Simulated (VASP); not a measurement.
**NbN: geometry relaxation**

- system: NbN (2 atoms in the cell)
- method: Kohn-Sham DFT of a periodic cell, PBEsol, VASP PAW PBE potentials, recommended, no spin polarisation (VASP 6.6.1)

The structure derives from an entry of the Crystallography Open Database.

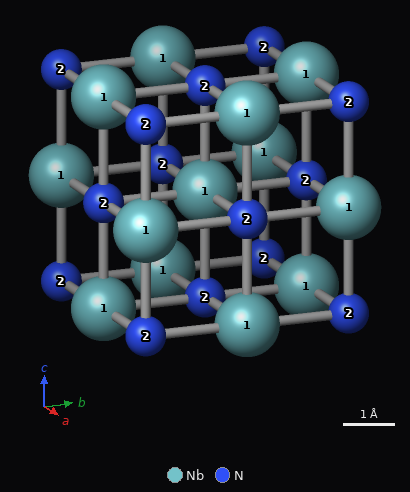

Figure 1. The structure as given in the input (ball-and-stick view of the cell 4 times as large as that of the calculation, set on its symmetry axes, seen slightly off an axis; atoms are numbered from 1 in the order of the input). An atom can appear more than once, as a periodic image.

### INCAR
```
PREC = Accurate ; ENCUT = 600
EDIFF = 1E-7 ; ISMEAR = 1
SIGMA = 0.1 ; LREAL = False
LASPH = True ; NELM = 80
ALGO = Fast ; ISIF = 2
LWAVE = False ; LCHARG = False
GGA = PS ; IBRION = 2
NSW = 40 ; EDIFFG = -0.01
```

### KPOINTS
```
Automatic mesh
0
Gamma
  14 14 14
```

### POSCAR
```
NbN                                     
1.0
    0.0000000000      2.1740351247      2.1740351247
    2.1740351247      0.0000000000      2.1740351247
    2.1740351247      2.1740351247      0.0000000000
  Nb              N             
     1     1
Direct
     0.5000000000000000    0.5000000000000000    0.5000000000000000
     0.0000000000000000    0.0000000000000000    0.0000000000000000
```

Command:
```bash
cat potpaw_PBE.64/Nb_sv/POTCAR potpaw_PBE.64/N/POTCAR > POTCAR
mpirun -np 1 vasp_std > vasp.out
```

### OSZICAR
```
N       E                     dE             d eps       ncg     rms          rms(c)
DAV:   1     0.181252937773E+03    0.18125E+03   -0.11538E+04  2704   0.166E+03
DAV:   2    -0.115519232567E+02   -0.19280E+03   -0.18560E+03  3082   0.533E+02
DAV:   3    -0.245551095176E+02   -0.13003E+02   -0.12641E+02  4758   0.114E+02
DAV:   4    -0.251240953665E+02   -0.56899E+00   -0.56031E+00  3519   0.188E+01
DAV:   5    -0.251437800781E+02   -0.19685E-01   -0.19654E-01  4514   0.321E+00    0.131E+01
RMM:   6    -0.218756818515E+02    0.32681E+01   -0.99591E+00  3064   0.246E+01    0.411E+00
RMM:   7    -0.218542026112E+02    0.21479E-01   -0.99873E-01  3256   0.110E+01    0.271E+00
RMM:   8    -0.218631267940E+02   -0.89242E-02   -0.42921E-01  3484   0.516E+00    0.698E-01
RMM:   9    -0.218773927865E+02   -0.14266E-01   -0.19092E-01  3597   0.310E+00    0.624E-01
RMM:  10    -0.218821703664E+02   -0.47776E-02   -0.67764E-02  3578   0.205E+00    0.429E-01
RMM:  11    -0.218860141482E+02   -0.38438E-02   -0.48523E-02  3557   0.147E+00    0.242E-01
RMM:  12    -0.218879717423E+02   -0.19576E-02   -0.22385E-02  4011   0.920E-01    0.205E-01
RMM:  13    -0.218893232890E+02   -0.13515E-02   -0.16729E-02  3883   0.675E-01    0.146E-01
RMM:  14    -0.218898426251E+02   -0.51934E-03   -0.76981E-03  3785   0.650E-01    0.216E-02
RMM:  15    -0.218905242082E+02   -0.68158E-03   -0.70184E-03  4076   0.422E-01    0.253E-02
RMM:  16    -0.218908135992E+02   -0.28939E-03   -0.31116E-03  3994   0.300E-01    0.179E-02
RMM:  17    -0.218910699856E+02   -0.25639E-03   -0.26570E-03  4139   0.230E-01    0.960E-03
RMM:  18    -0.218912070254E+02   -0.13704E-03   -0.14404E-03  4154   0.175E-01    0.231E-02
RMM:  19    -0.218913215522E+02   -0.11453E-03   -0.11917E-03  3894   0.138E-01    0.378E-02
RMM:  20    -0.218913838500E+02   -0.62298E-04   -0.66427E-04  3701   0.114E-01    0.406E-02
RMM:  21    -0.218914386510E+02   -0.54801E-04   -0.56465E-04  3568   0.929E-02    0.521E-02
RMM:  22    -0.218914667221E+02   -0.28071E-04   -0.31447E-04  3808   0.795E-02    0.503E-02
RMM:  23    -0.218914889713E+02   -0.22249E-04   -0.25899E-04  4014   0.693E-02    0.459E-02
RMM:  24    -0.218915014620E+02   -0.12491E-04   -0.15099E-04  3897   0.583E-02    0.417E-02
RMM:  25    -0.218915119777E+02   -0.10516E-04   -0.12370E-04  3852   0.480E-02    0.396E-02
RMM:  26    -0.218915153524E+02   -0.33747E-05   -0.71227E-05  3962   0.527E-02    0.245E-02
RMM:  27    -0.218915199039E+02   -0.45515E-05   -0.59188E-05  3805   0.419E-02    0.153E-02
RMM:  28    -0.218915227236E+02   -0.28197E-05   -0.32157E-05  3833   0.342E-02    0.696E-03
RMM:  29    -0.218915252714E+02   -0.25478E-05   -0.26918E-05  3521   0.250E-02    0.491E-03
RMM:  30    -0.218915271246E+02   -0.18532E-05   -0.15196E-05  3650   0.250E-02    0.315E-03
RMM:  31    -0.218915283295E+02   -0.12049E-05   -0.13268E-05  2764   0.166E-02    0.227E-03
RMM:  32    -0.218915289868E+02   -0.65726E-06   -0.80023E-06  2589   0.118E-02    0.944E-04
RMM:  33    -0.218915296100E+02   -0.62321E-06   -0.64056E-06  2457   0.100E-02    0.975E-04
RMM:  34    -0.218915299911E+02   -0.38108E-06   -0.42460E-06  2310   0.818E-03    0.452E-04
RMM:  35    -0.218915302956E+02   -0.30457E-06   -0.33079E-06  2300   0.722E-03    0.459E-04
RMM:  36    -0.218915305255E+02   -0.22987E-06   -0.22564E-06  2226   0.598E-03    0.142E-04
RMM:  37    -0.218915306978E+02   -0.17224E-06   -0.17451E-06  2244   0.551E-03    0.180E-04
RMM:  38    -0.218915308181E+02   -0.12033E-06   -0.12467E-06  2070   0.446E-03    0.227E-04
RMM:  39    -0.218915309150E+02   -0.96895E-07   -0.93980E-07  2097   0.408E-03
   1 F= -.21891531E+02 E0= -.21891288E+02  d E =-.218915E+02
```

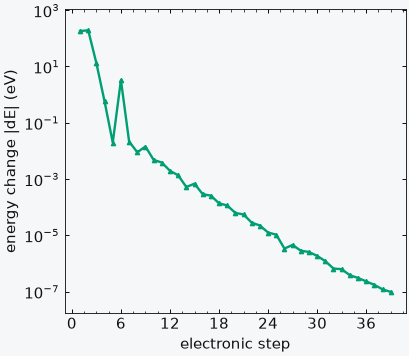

Figure 2. Convergence of the self-consistent field: energy change |dE| against the electronic step. It takes 39 electronic steps. The density is held fixed in the first few steps, and dE rises again when its update begins.

### Parts of OUTCAR
```
PREC = Accurate
   ENCUT = 600
   EDIFF = 1E-7
   ISMEAR = 1
   LREAL = False
   LASPH = True
   NELM = 80
   ISIF = 2
   GGA = PS
   IBRION = 2
   NSW = 40
   EDIFFG = -0.01

 ion  position               nearest neighbor table
   1  0.500  0.500  0.500-   2 2.17   2 2.17   2 2.17   2 2.17   2 2.17   2 2.17
   2  0.000  0.000  0.000-   1 2.17   1 2.17   1 2.17   1 2.17   1 2.17   1 2.17

  LATTYP: Found a face centered cubic cell.
 ALAT       =     4.3480702494

  Lattice vectors:

 A1 = (   0.0000000000,   2.1740351247,   2.1740351247)
 A2 = (   2.1740351247,   0.0000000000,   2.1740351247)
 A3 = (   2.1740351247,   2.1740351247,   0.0000000000)

Analysis of symmetry for initial positions (statically):
=====================================================================
 Subroutine PRICEL returns:
 Original cell was already a primitive cell.

 Routine SETGRP: Setting up the symmetry group for a
 face centered cubic supercell.

 Subroutine GETGRP returns: Found 48 space group operations
 (whereof 48 operations were pure point group operations)
 out of a pool of 48 trial point group operations.

The static configuration has the point symmetry O_h .

Analysis of symmetry for dynamics (positions and initial velocities):
=====================================================================
 Subroutine PRICEL returns:
 Original cell was already a primitive cell.

 Routine SETGRP: Setting up the symmetry group for a
 face centered cubic supercell.

 Subroutine GETGRP returns: Found 48 space group operations
 (whereof 48 operations were pure point group operations)
 out of a pool of 48 trial point group operations.

The dynamic configuration has the point symmetry O_h .

 Subroutine INISYM returns: Found 48 space group operations
 (whereof 48 operations are pure point group operations),
 and found     1 'primitive' translations

----------------------------------------------------------------------------------------

                                     Primitive cell

  volume of cell :      20.5508

  direct lattice vectors                    reciprocal lattice vectors
     0.000000000  2.174035125  2.174035125    -0.229987085  0.229987085  0.229987085
     2.174035125  0.000000000  2.174035125     0.229987085 -0.229987085  0.229987085
     2.174035125  2.174035125  0.000000000     0.229987085  0.229987085 -0.229987085

  length of vectors
     3.074549958  3.074549958  3.074549958     0.398349315  0.398349315  0.398349315

  position of ions in fractional coordinates (direct lattice)
     0.500000000  0.500000000  0.500000000
     0.000000000  0.000000000  0.000000000

  ion indices of the primitive-cell ions
   primitive index   ion index
                 1           1
                 2           2

----------------------------------------------------------------------------------------

 KPOINTS: Automatic mesh

Automatic generation of k-mesh.
 Grid dimensions read from file:
 generate k-points for:   14   14   14

 Generating k-lattice:

  Cartesian coordinates                     Fractional coordinates (reciprocal lattice)
    -0.016427649  0.016427649  0.016427649     0.071428571  0.000000000  0.000000000
     0.016427649 -0.016427649  0.016427649     0.000000000  0.071428571  0.000000000
     0.016427649  0.016427649 -0.016427649     0.000000000  0.000000000  0.071428571

  Length of vectors
     0.028453523  0.028453523  0.028453523

  Shift w.r.t. Gamma in fractional coordinates (k-lattice)
     0.000000000  0.000000000  0.000000000

 Subroutine IBZKPT returns following result:
 ===========================================

 Found    104 irreducible k-points:

 Following reciprocal coordinates:
            Coordinates               Weight
  0.000000  0.000000  0.000000      1.000000
  0.071429  0.000000  0.000000      8.000000
  0.142857  0.000000  0.000000      8.000000
  0.214286  0.000000  0.000000      8.000000
  0.285714  0.000000  0.000000      8.000000
  0.357143  0.000000  0.000000      8.000000
  0.428571  0.000000  0.000000      8.000000
  0.500000  0.000000  0.000000      4.000000
  0.071429  0.071429  0.000000      6.000000
  0.142857  0.071429  0.000000     24.000000
  0.214286  0.071429  0.000000     24.000000
  0.285714  0.071429  0.000000     24.000000
  0.357143  0.071429  0.000000     24.000000
  0.428571  0.071429  0.000000     24.000000
  0.500000  0.071429  0.000000     24.000000
 -0.428571  0.071429  0.000000     24.000000
 -0.357143  0.071429  0.000000     24.000000
 -0.285714  0.071429  0.000000     24.000000
 -0.214286  0.071429  0.000000     24.000000
 -0.142857  0.071429  0.000000     24.000000
 -0.071429  0.071429  0.000000     12.000000
  0.142857  0.142857  0.000000      6.000000
  0.214286  0.142857  0.000000     24.000000
  0.285714  0.142857  0.000000     24.000000
 [... further k-points ...]
   k-points           NKPTS =    104   k-points in BZ     NKDIM =    104   number of bands    NBANDS=     13
   number of dos      NEDOS =    301   number of ions     NIONS =      2
   total plane-waves  NPLWV =  21952
   dimension x,y,z NGX =    28 NGY =   28 NGZ =   28
   dimension x,y,z NGXF=    56 NGYF=   56 NGZF=   56
   ions per type =               1   1
   NGX,Y,Z   is equivalent  to a cutoff of  15.14, 15.14, 15.14 a.u.
   NGXF,Y,Z  is equivalent  to a cutoff of  30.28, 30.28, 30.28 a.u.
 SYSTEM =  unknown system
   PREC   = accura    normal or accurate (medium, high low for compatibility)
   ISTART =      0    job   : 0-new  1-cont  2-samecut
   ICHARG =      2    charge: 1-file 2-atom 10-const
   ISPIN  =      1    spin polarized calculation?
   LNONCOLLINEAR =      F non collinear calculations
   LSORBIT =      F    spin-orbit coupling
   LASPH  =      T    aspherical Exc in radial PAW
   ENCUT  =  600.0 eV  44.10 Ry    6.64 a.u.   6.14  6.14  6.14*2*pi/ulx,y,z
   NELM   =     80;   NELMIN=  2; NELMDL= -5     # of ELM steps
   EDIFF  = 0.1E-06   stopping-criterion for ELM
   LREAL  =      F    real-space projection
   EDIFFG = -.1E-01   stopping-criterion for IOM
   NSW    =     40    number of steps for IOM
   IBRION =      2    ionic relax: 0-MD 1-quasi-New 2-CG
   NFREE  =      1    steps in history (QN), initial steepest desc. (CG)
   ISIF   =      2    stress and relaxation
   ISYM   =      2    0-nonsym 1-usesym 2-fastsym
   POTIM  = 0.5000    time-step for ionic-motion
   TEBEG  =    0.0;   TEEND  =   0.0 temperature during run
   PSTRESS=    0.0 pullay stress
   NELECT =      18.0000    total number of electrons
   NUPDOWN=      -1.0000    fix difference up-down
   EMIN   =  10.00;   EMAX   =-10.00  energy-range for DOS
   EFERMI =   0.00;   METHOD = LEGACY
   ISMEAR =     1;   SIGMA  =   0.10  broadening in eV -4-tet -1-fermi 0-gaus
   EFERMI_NEDOS =   21; number of points for ismear=-14 and -15
   IALGO  =     68    algorithm
   IMIX   =      4    mixing-type and parameters
     AMIX     =   0.40;   BMIX     =  1.00
     AMIX_MAG =   1.60;   BMIX_MAG =  1.00
  volume/ion in A,a.u.               =      10.28        69.34
  Fermi-wavevector in a.u.,A,eV,Ry     =   1.566351  2.959974 33.381291  2.453456
  Thomas-Fermi vector in A             =   2.668692
   LORBIT       =      0    0 simple, 1 ext, 2 COOP (PROOUT), +10 PAW based schemes
   GGA     = PS    functional components
   LHFCALC =     F    Hartree Fock is set to
   AEXX    =    0.0000 exact exchange contribution
   IVDW    =     0    specifies the selected vdW correction
   LEPSILON=     F    determine dielectric tensor
   LRPA    =     F    only Hartree local field effects (RPA)
 conjugate gradient relaxation of ions
 non-spin polarized calculation
 RMM-DIIS sequential band-by-band and
 Methfessel and Paxton  Order N= 1 SIGMA  =   0.10
  energy-cutoff  :      600.00
  volume of cell :       20.55
 maximum number of plane-waves:       701
 NGX is ok and might be reduce to    28
   NGX = 13   NGY = 13   NGZ = 13

 number of electron      17.9999999 magnetization

 Free energy of the ion-electron system (eV)
  ---------------------------------------------------
  ext. energy  EPLUGINS =         0.00000000
  ---------------------------------------------------
  free energy    TOTEN  =       -21.89153091 eV

  energy without entropy =      -21.89080110  energy(sigma->0) =      -21.89128764

 E-fermi :  14.3301     XC(G=0): -13.7236     alpha+bet :-21.1068

 val. band max:       14.3289746369   @ k =  -0.2857   0.3571   0.1429
 cond. band min:      14.3870136039   @ k =   0.2143   0.1429   0.0000
 fundamental gap:      0.0580389670
 Fermi energy:        14.3300929125

 k-point     1 :       0.0000    0.0000    0.0000
  band No.  band energies     occupation
      1     -41.9000      2.00000
      2     -17.5447      2.00000
      3     -17.5447      2.00000
      4     -17.5447      2.00000
      5      -3.4036      2.00000
      6      10.9554      2.00000
      7      10.9554      2.00000
      8      10.9554      2.00000
      9      12.2606      2.00000
     10      12.2606      2.00000
     11      12.2606      2.00000
     12      14.2056      2.07080
     13      14.2056      2.07080

 k-point     2 :       0.0714    0.0000    0.0000
  band No.  band energies     occupation
      1     -41.8922      2.00000
      2     -17.6100      2.00000
      3     -17.5499      2.00000
      4     -17.5499      2.00000
      5      -3.2821      2.00000
      6      10.3348      2.00000
      7      10.4694      2.00000
      8      10.4694      2.00000
      9      12.4589      2.00000
     10      12.4589      2.00000
     11      12.5987      2.00000
     12      14.7536     -0.00000
     13      14.7536     -0.00000

 k-point     3 :       0.1429    0.0000    0.0000
  band No.  band energies     occupation
      1     -41.8705      2.00000
      2     -17.7890      2.00000
      3     -17.5643      2.00000
      4     -17.5643      2.00000
      5      -2.9393      2.00000
      6       9.1918      2.00000
      7       9.5881      2.00000
      8       9.5881      2.00000
      9      12.8872      2.00000
     10      12.8872      2.00000
     11      13.0646      2.00000
     12      15.9668     -0.00000
     13      15.9674     -0.00000

 k-point     4 :       0.2143    0.0000    0.0000
  band No.  band energies     occupation
      1     -41.8389      2.00000
      2     -18.0384      2.00000
      3     -17.5850      2.00000
      4     -17.5850      2.00000
      5      -2.4324      2.00000
      6       7.9702      2.00000
      7       8.7336      2.00000
      8       8.7336      2.00000
      9      13.5014      2.00000
     10      13.5014      2.00000
     11      13.5504      2.00000
     12      17.3993      0.00000
     13      17.4011      0.00000

 k-point     5 :       0.2857    0.0000    0.0000
  band No.  band energies     occupation
      1     -41.8035      2.00000
      2     -18.3040      2.00000
      3     -17.6079      2.00000
      4     -17.6079      2.00000
      5      -1.8418      2.00000
      6       6.8274      2.00000
      7       8.0221      2.00000
      8       8.0221      2.00000
      9      14.1731      2.04892
     10      14.2602      1.91923
     11      14.2602      1.91923
     12      18.8467      0.00000
     13      19.7936      0.00000

 [... the levels of 18 k-points are left out ...]

 k-point    24 :       0.2857    0.1429    0.0000
  band No.  band energies     occupation
      1     -41.8064      2.00000
      2     -18.1466      2.00000
      3     -17.6823      2.00000
      4     -17.6624      2.00000
      5      -2.1644      2.00000
      6       6.9130      2.00000
      7       8.7360      2.00000
      8       9.1333      2.00000
      9      11.9130      2.00000
     10      14.9326     -0.00000
     11      15.2032     -0.00000
     12      16.5736      0.00000
     13      18.1905      0.00000

 [... further k-points ...]

------------------------ aborting loop because EDIFF is reached ----------------------------------------

  FORCE on cell =-STRESS in cart. coord.  units (eV):
  Direction    XX          YY          ZZ          XY          YZ          ZX
  --------------------------------------------------------------------------------------
  -------------------------------------------------------------------------------------
  Total        0.9077432      0.9077432      0.9077432      0.0000000      0.0000000      0.0000000
  in kB       70.7691408     70.7691408     70.7691408      0.0000000      0.0000000      0.0000000
  external PRESSURE =      70.7691408 kB  Pullay stress =       0.0000000 kB

 VOLUME and BASIS-vectors are now :
 -----------------------------------------------------------------------------
  energy-cutoff  :      600.00
  volume of cell :       20.55
      direct lattice vectors                 reciprocal lattice vectors
     0.000000000  2.174035125  2.174035125    -0.229987085  0.229987085  0.229987085
     2.174035125  0.000000000  2.174035125     0.229987085 -0.229987085  0.229987085
     2.174035125  2.174035125  0.000000000     0.229987085  0.229987085 -0.229987085

 POSITION                                       TOTAL-FORCE (eV/Angst)
 -----------------------------------------------------------------------------------
      2.17404      2.17404      2.17404        -0.000000      0.000000     -0.000000
      0.00000      0.00000      0.00000         0.000000     -0.000000      0.000000
 -----------------------------------------------------------------------------------
    total drift:                                0.000000      0.000000      0.000000

  FREE ENERGIE OF THE ION-ELECTRON SYSTEM (eV)
  ---------------------------------------------------
  free  energy   TOTEN  =       -21.8915309150 eV

  energy  without entropy=      -21.8908010966  energy(sigma->0) =      -21.89128764

 reached required accuracy - stopping structural energy minimisation
```

### CONTCAR
```
NbN
   1.00000000000000
     0.0000000000000000    2.1740351247000000    2.1740351247000000
     2.1740351247000000    0.0000000000000000    2.1740351247000000
     2.1740351247000000    2.1740351247000000    0.0000000000000000
  Nb              N
     1     1
Direct
     0.5000000000000000    0.5000000000000000    0.5000000000000000
     0.0000000000000000    0.0000000000000000    0.0000000000000000

  0.00000000E+00  0.00000000E+00  0.00000000E+00
  0.00000000E+00  0.00000000E+00  0.00000000E+00
```

### Summary

```json
{"quantity": "outcome", "value": "converged"}
{"quantity": "space group (tolerance 0.01 Å)", "value": "Fm-3m (225)"}
{"quantity": "electrons treated", "value": "18"}
{"quantity": "free energy", "value": "−21.8915 eV"}
{"quantity": "gap on the k-point mesh", "value": "none (metallic)"}
{"quantity": "pressure", "value": "7.08 GPa"}
{"quantity": "final volume", "value": "20.55 Å³"}
{"quantity": "largest force (length of the vector)", "value": "under 0.001 eV/Å"}
{"quantity": "hardware", "value": "1 thread of Intel Xeon (Sapphire Rapids), 360 GiB of memory available, shared host"}
{"quantity": "wall time", "value": "2 min"}
{"quantity": "peak memory", "value": "0.18 GiB"}
```

The cell is under a pressure of 7.1 GPa at this level, so it is not at its equilibrium volume.
